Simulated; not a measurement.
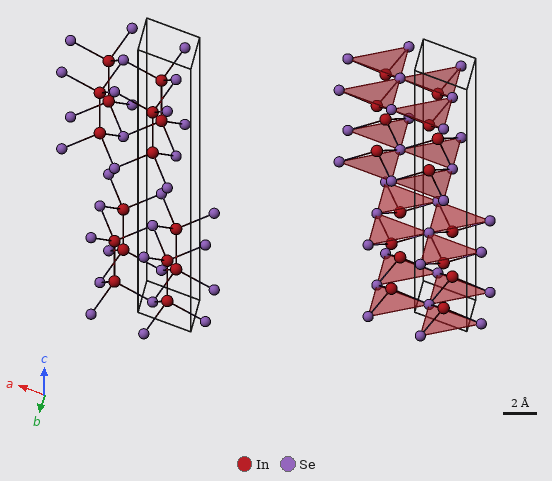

Two geometries of crystalline InSe (set up in P6_3/mmc) (coarse preliminary run), drawn at one scale. One is the start of a relaxation, the other its converged end. The picture is a polyhedral view of the cell of the calculation, repeated 2 × 2 × 1 with one cell outlined, seen from a free direction.

Level of theory: DFT PBE, scalar-relativistic, plane waves, PAW. Set-up: plane-wave cutoff 420 eV; k-point mesh 6 × 6 × 2; occupations gaussian; smearing width 0.1 eV; no spin polarisation; cell and atoms relaxed; force threshold 0.05 eV/Å; at most 80 steps.

Which geometry has the lower energy?

The left one is the relaxed one. The largest moves relative to the cell, 0.30 Å, are those of In atoms. Largest moves by element: In 0.30 Å, Se 0.04 Å. Cell: a = b 4.050 → 4.092 Å (+1.0 %), c 16.930 → 18.387 Å (+8.6 %). Volume +10.9 %. Near-neighbour distances that change, for instance: In–In 3.149 → 2.822 Å, In–Se 2.517 → 2.682 Å. Among the angles between lasting bonds that change: In–Se–In 107.1° → 99.4°, Se–In–Se 107.1° → 99.4°. The space group stays P6_3/mmc (No. 194). Over 6 accepted moves (7 points after the start) the energy falls by 239 meV per atom. Largest force component: 2.9 eV/Å at the start, 0.019 eV/Å at the end. Pressure: 7.61 GPa at the start and 0.01 GPa at the end. The SCF was repeated once at an unchanged geometry on a basis and grid sized afresh for the cell, which shifted the energy by 0.5 meV per atom at most. The run took 51 s on 2 threads of Arm Neoverse V2, with other jobs on the host, peak memory 0.67 GiB.

Limits of the set-up: without a dispersion correction the spacing of layers or molecules that only dispersion holds together is unreliable.
